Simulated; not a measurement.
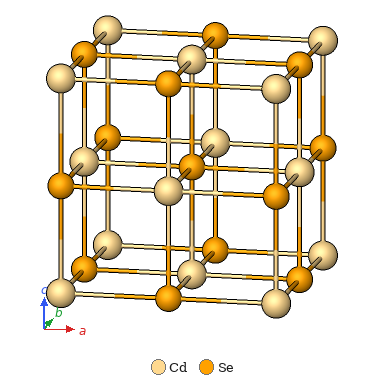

System: CdSe, space group Fm-3m (No. 225). The picture shows the conventional cell.

The given structure:
```yaml
crystal:
  lattice:
    - [0.00000, 2.86859, 2.86859]
    - [2.86859, 0.00000, 2.86859]
    - [2.86859, 2.86859, 0.00000]
  atoms:
    - { symbol: Cd, position: [0.00000, 0.00000, 0.00000] }
    - { symbol: Se, position: [0.50000, 0.50000, 0.50000] }
```

Calculation: third-order Birch-Murnaghan fit to density functional energies at scaled volumes of the given relaxed cell, shape and atoms relaxed at each volume (as far as symmetry leaves them free); energies count from the fitted minimum; plane waves with PAW datasets, Γ-centred k mesh. Level: PBE, no spin polarisation.

- wave cutoff: 420 eV
- k mesh: 12×12×12
- occupations: Gaussian
- smearing width: 0.1 eV

What does the calculation give for the energy above the minimum and pressure against volume? The volume takes the values 22.189, 22.897, 23.605, 24.313, 25.021 Å³/atom.

A third-order Birch–Murnaghan fit gives V0 = 23.60 Å³/atom, B0 = 60.1 GPa and B′ = 4.9. The energy above the minimum is 18.0 meV/atom at volume 22.189 Å³/atom and 14.2 meV/atom at 25.021 Å³/atom; the lowest computed point is at volume 23.605 Å³/atom (0.0 meV/atom), and no other minimum shows. The pressure falls from 4.32 GPa at volume 22.189 Å³/atom to −3.04 GPa at 25.021 Å³/atom, and changes sign near 23.61 Å³/atom. The solid is metallic at every point.

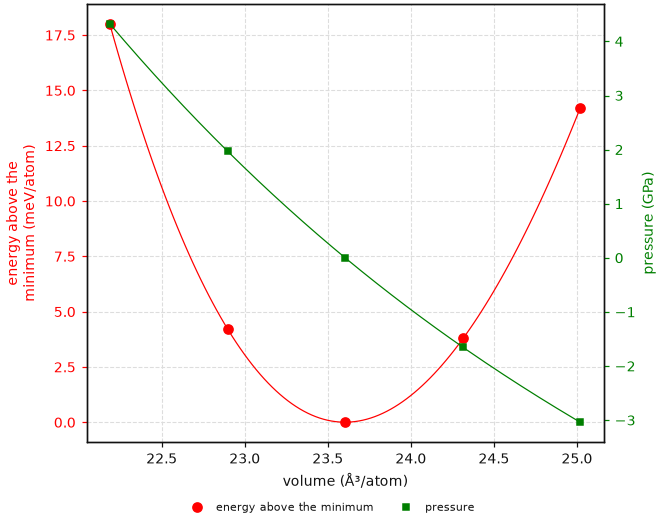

Wall times with 2 atoms in the input, where recorded: PBE single point (4 runs), 3.4 to 5.1 s each; PBE cell relaxation, 15 s. They ran on one thread of Arm Neoverse V1. Launch command: `dft run input.yaml --threads 1 --pin off --max-ram 2560MiB --backend cpu --events-out ev --progress --plain --runs-dir out`. This isn't a like-for-like benchmark. The hosts were shared, so the times are rough. The program was a development build.
